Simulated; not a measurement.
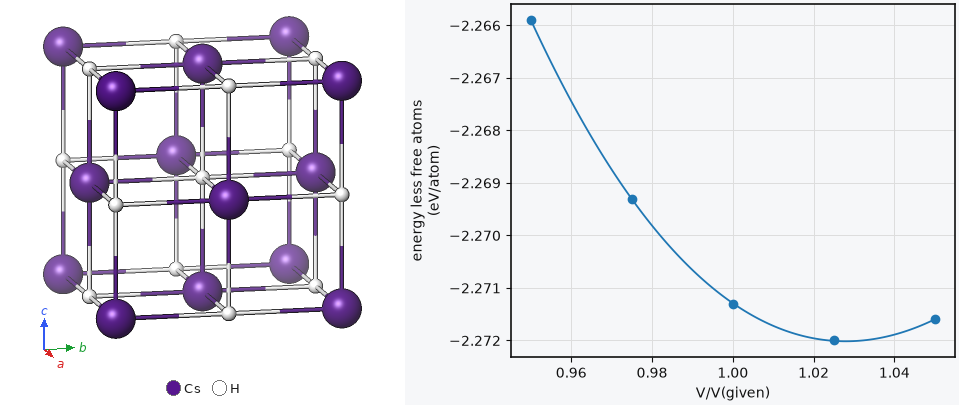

Plotted: energy less free atoms against V/V(given) for CsH, space group Fm-3m (No. 225). The conventional cell is drawn beside the plot.

Structure:
```cif
data_structure
_symmetry_space_group_name_H-M 'P 1'
_symmetry_Int_Tables_number 1
_cell_length_a 4.5085
_cell_length_b 4.5085
_cell_length_c 4.5085
_cell_angle_alpha 60.000
_cell_angle_beta 60.000
_cell_angle_gamma 60.000
_cell_volume 64.80
loop_
_atom_site_label
_atom_site_type_symbol
_atom_site_fract_x
_atom_site_fract_y
_atom_site_fract_z
_atom_site_occupancy
Cs1 Cs 0.00000 0.00000 0.00000 1
H1 H 0.50000 0.50000 0.50000 1
```

Method: periodic Kohn-Sham DFT of a crystal at fixed atoms, scaled to the stated factor times the given cell; pressure positive in compression, energy less spherical unpolarised free atoms. Level: PBE.

- method: all-electron LAPW
- relativity: scalar
- k mesh: 8×8×8
- occupations: Fermi–Dirac
- smearing width: 0.03 eV
- basis error target: 0.5 (meV/atom)
- nucleus: Gaussian

V(given) is 32.40 Å³/atom.

From this curve and the settings, what does the calculation give for the pressure at the same points?

The pressure falls from 0.828 GPa at V/V(given) 0.950 to −0.184 GPa at 1.050, and changes sign near 1.028.

```tsv
V/V(given)	pressure (GPa)
0.950	0.828
0.975	0.529
1.000	0.263
1.025	0.027
1.050	-0.184
```

Note: no spin-orbit coupling on heavy atoms.

Timing: 5 timed runs behind this (inputs of 2 atoms) took 3 to 8.9 s of wall time each (median 3.1 s), on one thread of Arm Neoverse V1. Launch command: `dft run input.yaml --threads 1 --pin off --max-ram 2048MiB --backend cpu --events-out ev --progress --plain --runs-dir out`. The hosts were shared with other jobs. The program was a development build.
